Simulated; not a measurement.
Consider GaSb.

```
Sb Ga
1.0
     6.23799    0.00000    0.00000
     0.00000    0.00000   -6.23799
     0.00000    6.23799    0.00000
Sb Ga
4 4
Direct
  0.75000 0.75000 0.25000
  0.25000 0.75000 0.75000
  0.25000 0.25000 0.25000
  0.75000 0.25000 0.75000
  0.50000 0.50000 0.00000
  0.00000 0.50000 0.50000
  0.00000 0.00000 0.00000
  0.50000 0.00000 0.50000
```

Space group F-43m; computed pressure about −4 GPa in this cell.

These are results of Kohn-Sham DFT of a periodic cell, r2SCAN50, built-in PAW, not measurements.

Predict the valence pseudo-density and electron localisation function between the atoms.

Answer. Ga–Sb (2.70 Å): ρ at the midpoint is about 0.41 e/Å³; the ELF peaks at about 0.80 between the atoms (a covalent bond).

Does the calculation make it a metal, or give it a gap?

Answer. It is gapped, with a Kohn–Sham gap of 2.5 eV on the k-point mesh (the band edges may lie off the mesh, which would make the gap smaller).

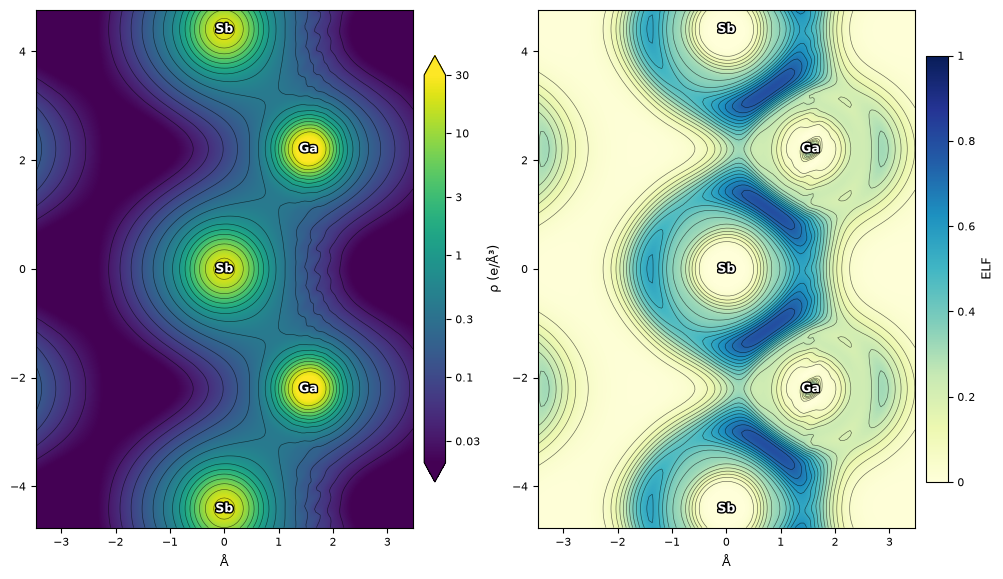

Computed valence pseudo-density and electron localisation function on the (110) plane of the conventional cell, in this order. 

Time and hardware: a run of the r2SCAN50 single point behind this (2 atoms in its input) took 32 s of wall time on 2 threads of Intel Xeon Platinum 8375C (Ice Lake). Launch command: `dft run input.yaml --threads 2 --pin off --max-ram 5632MiB --backend cpu --events-out ev --progress --plain --runs-dir out`. The host was shared with other jobs. The program was a development build.
